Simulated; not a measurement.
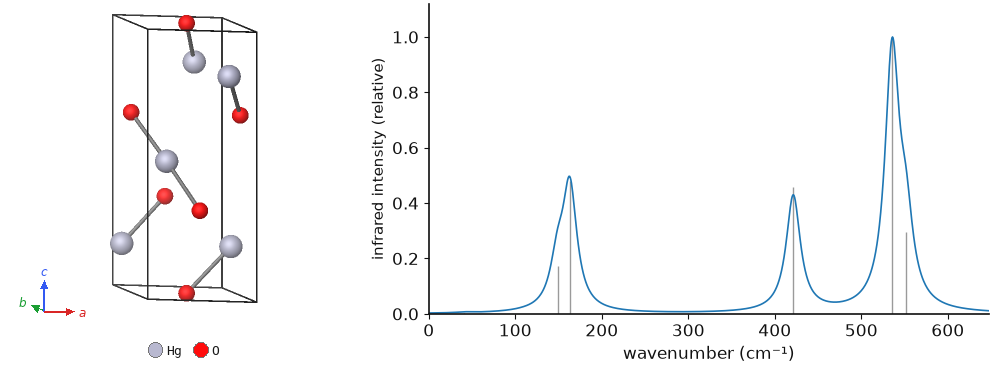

The figure shows the infrared spectrum of the zone-centre phonons for HgO, space group P3_121 (No. 152). Lines are broadened by Lorentzians of 20 cm⁻¹ full width; the spectrum is scaled to its strongest line. These are zero-field (TO) frequencies; inactive modes don't show. The conventional cell is drawn beside the plot.

The given structure:
```
Hg O
1.0
     3.54512    0.00000    0.00000
    -1.77256    3.07016    0.00000
     0.00000    0.00000    8.67116
Hg O
3 3
Direct
  0.25448 0.25448 0.50000
  0.00000 0.74552 0.16667
  0.74552 0.00000 0.83333
  0.52282 0.52282 0.00000
  0.00000 0.47718 0.66667
  0.47718 0.00000 0.33333
```

Method: infrared-active and silent optical phonons at the zone centre of an insulator with atoms at rest in the given cell, intensity summed over the level, zero macroscopic field, imaginary frequencies are negative, field response on a mesh refined by the program; PAW. Level: PBE, no spin polarisation.

wave cutoff 420 eV; k mesh 9×9×4; occupations fixed; pressure 6 GPa.

This calculation gives: strongest infrared line 535.7 cm⁻¹ and highest clear line 551.6 cm⁻¹.

Now the cell is expanded by 9.7 % in volume, to 17.25 Å³/atom, with shape and atoms relaxed (pressure 2 GPa against 6). How do these quantities change?

The strongest infrared line rises from 535.7 to 553.9 cm⁻¹ (+3.4 %) and the highest clear line rises from 551.6 to 569.5 cm⁻¹ (+3.2 %). The shift of the strongest infrared line amounts to a Grüneisen parameter of −0.36.

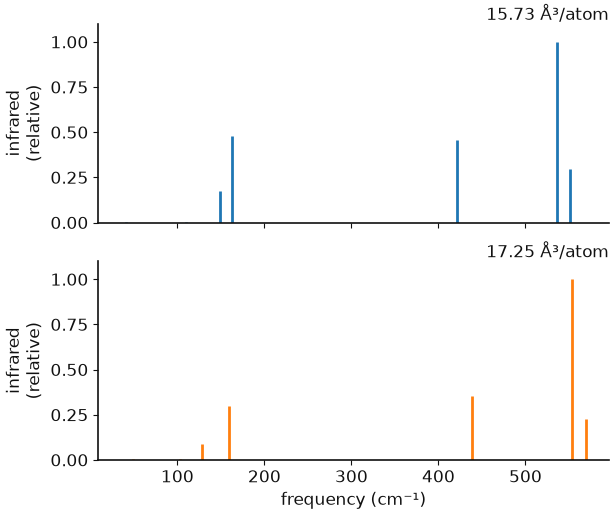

The two results together.

For both, limits of the calculation: odd k mesh can miss points on the zone edge.

Timing: of two timed runs behind this (PBE phonon), the shorter took 6.1 min of wall time and the longer 6.4 min, on 2 threads (processor not recorded). The program was a development build.
